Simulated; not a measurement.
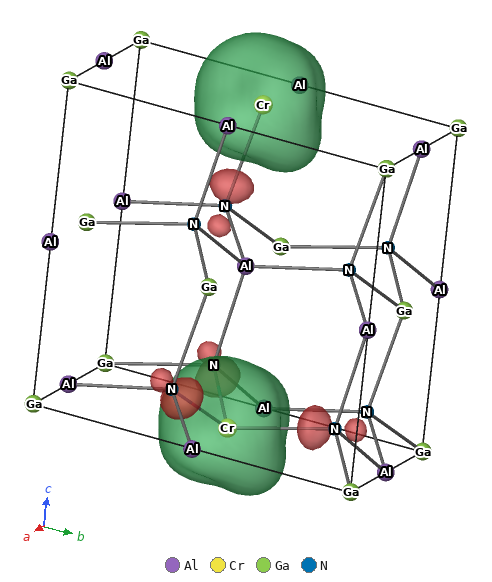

*Al₄CrGa₃N₈ (cell with a defect). Isosurfaces of the spin density at +0.04 (green) and −0.04 e/Å³ (red), seen slightly off an axis. Sticks mark near contacts.*

Spin-polarised.

Level of theory: DFT PBE, scalar-relativistic, plane waves, PAW.

**Which atoms carry the moments, and with what signs?**

The largest spin moments sit on Cr: +2.2 μB in one cell of 16 atoms: a single local moment. The cell of the calculation (16 atoms) carries 3.0 μB of net spin moment.

The PBE relaxation behind this (16 atoms in its input) took 25 s on 4 threads of Arm Neoverse V1, with a peak memory of 0.68 GiB. The host was shared with other jobs. The program was a development build.
